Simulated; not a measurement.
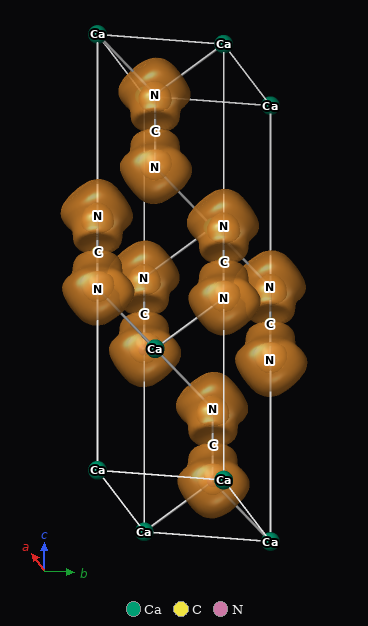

Figure. CaCN$_{2}$. Isosurface of the ELF at 0.7 (orange), seen at an oblique angle. Core shells and regions of very low density are left out. Sticks mark near contacts.

Space group R-3m.

Computed with DFT PBE, scalar-relativistic, plane waves, PAW.

Core electrons are frozen (PAW), and the valence fields are smoothed inside the atomic spheres.

### Identify the bonds, lone pairs and shells in this picture.

The surface consists of six regions on N in which the atom's valence shell and bonds are merged, counted in one cell of 12 atoms. Any copies at cell faces, edges or corners count once. Profiles from the grid: C–N (1.24 Å): the ELF peaks at about 0.85 between the atoms (inside overlapping PAW spheres, so only a guide); a multiple bond. Ca–N (2.48 Å): the ELF peaks at about 0.85 in the valence shell of N, 0.7 Å from its nucleus, and is about 0.10 at the midpoint: an ionic contact with no shared pair.

### Metal or insulator at this level of theory?

It is gapped, with a Kohn–Sham gap of 3.6 eV on the k-point mesh, an upper bound to the gap of this method.

Run time: the PBE single point behind this (4 atoms in its input) took 91 s of wall time on one thread of Arm Neoverse N1. The command was `dft run input.yaml --threads 1 --pin off --max-ram 2560MiB --backend cpu --events-out ev --progress --plain --runs-dir out`. The host was shared, and the program was a development build.
